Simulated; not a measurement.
System: NbO₂, space group P4_2/mnm (No. 136).

Starting cell:
```
CELL_PARAMETERS angstrom
4.96330 0.00000 0.00000
0.00000 4.96330 0.00000
0.00000 0.00000 2.91860
ATOMIC_POSITIONS crystal
Nb 0.50000 0.50000 0.50000
Nb 0.00000 0.00000 0.00000
O 0.71070 0.71070 0.00000
O 0.78930 0.21070 0.50000
O 0.28930 0.28930 0.00000
O 0.21070 0.78930 0.50000
```

Computed with an electronic-structure code: volume, enthalpy and cell of a crystal along a series of hydrostatic pressures at zero temperature, keeping its symmetry; changes are against the given cell; the k mesh follows the cell and the gap; plane waves with PAW datasets, Γ-centred k mesh. Level: PBE, no spin polarisation.

wave cutoff 420 eV; occupations Gaussian; k mesh at zero pressure 8×8×12; smearing width at zero pressure 0.1 eV.

The change of b equals the change of a.

What does the calculation give for the volume change and change of a against applied pressure? The applied pressure takes the values −2, 0, 2, 5, 10, 20, 40 GPa.

The volume change falls from 0.87 % at applied pressure −2 GPa to −12.02 % at 40 GPa. The change of a falls from 0.27 % at applied pressure −2 GPa to −3.73 % at 40 GPa. The solid is metallic at every point.

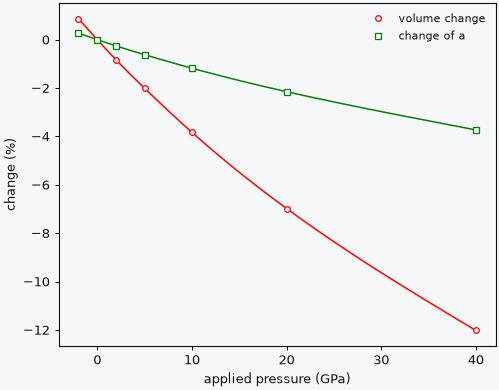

Caveats: no spin polarisation, a magnetic state may lie lower.

Run times: 7 timed runs behind this (inputs of 6 atoms) took 44 to 87 s of wall time each (median 56 s), on one thread of Intel Xeon Platinum 8259CL (Skylake/Cascade Lake). Of these: PBE cell relaxation, 87 s. Launch command: `dft run input.yaml --threads 1 --pin off --max-ram 2560MiB --backend cpu --events-out ev --progress --plain --runs-dir out`. The hosts were shared, so the times are rough. The program was a development build.
